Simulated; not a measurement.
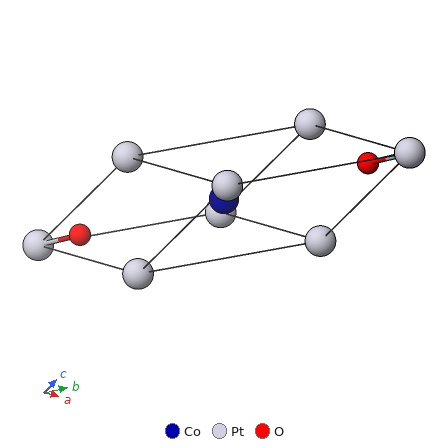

System: CoPtO₂, space group R-3m (No. 166). The picture shows the cell.

The given structure:
```xyz
4
Lattice="1.4051 0.8112 5.8989 -1.4051 0.8112 5.8989 0.0000 -1.6225 5.8989" Properties=species:S:1:pos:R:3 pbc="T T T"
Co    0.0000    0.0000    8.8483
Pt    0.0000    0.0000    0.0000
O     0.0000    0.0000   15.7104
O     0.0000    0.0000    1.9862
```

Computed with an electronic-structure code: biaxial strain in the xy plane and strain along z of a crystal, fractional coordinates fixed, by plane-wave density functional theory with PAW datasets, free energies less that of the undisturbed cell, pressure positive in compression. Level: PBEsol, no spin polarisation.

wave cutoff 420 eV; k mesh 18×18×18; occupations Gaussian; smearing width 0.15 eV; k shift (0, 0, 0) (mesh steps); start relaxed.

Describe the result: the map of the energy change and pressure over strain zz and strain xx = yy. The grid: strain zz −0.03, −0.015, 0, 0.015, 0.03 ; strain xx = yy −0.03, −0.015, 0, 0.015, 0.03.

At the origin the energy is lower than all eight neighbouring grid points, so a minimum lies at or close to the given structure. The energy change is least, 0.00 meV/atom, at strain zz of 0 and strain xx = yy of 0, and largest, 79.46 meV/atom, at strain zz of −0.03 and strain xx = yy of −0.03. Near the origin the softest direction lies along strain zz, turned by about 25° so that strain xx = yy takes the opposite sign; the curvature across the valley is 2.3 times that along it. The pressure is least, −19.65 GPa, at strain zz of 0.03 and strain xx = yy of 0.03, and largest, 31.58 GPa, at strain zz of −0.03 and strain xx = yy of −0.03.

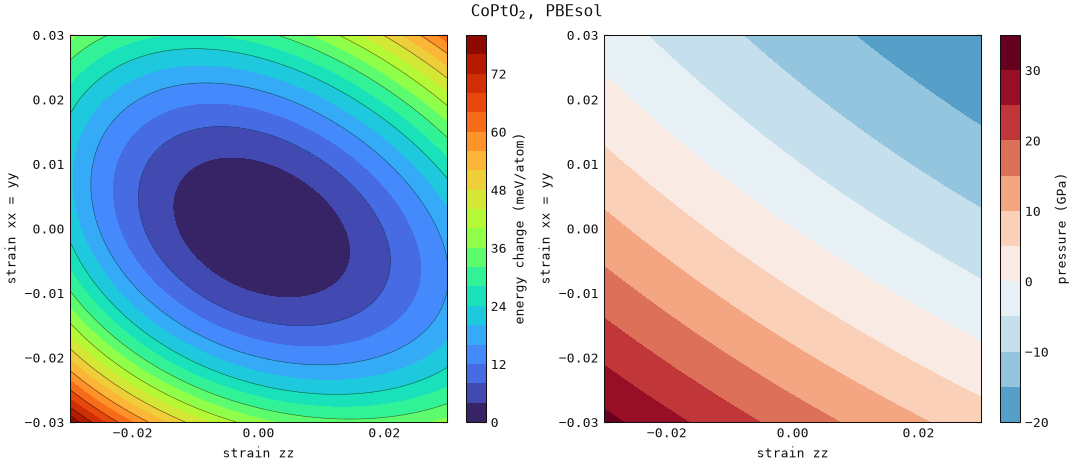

Note: no spin polarisation, a magnetic state may lie lower.

Timing: 25 of the runs behind this (PBEsol single point; inputs of 4 atoms) needed 7 to 13 s of wall time each (median 8.2 s), on 2 threads of Intel Xeon 6975P-C (Granite Rapids). Launch command: `dft run input.yaml --threads 2 --pin off --max-ram 5120MiB --backend cpu --events-out ev --progress --plain --runs-dir out`. The hosts were shared, so the times are rough. The program was a development build.
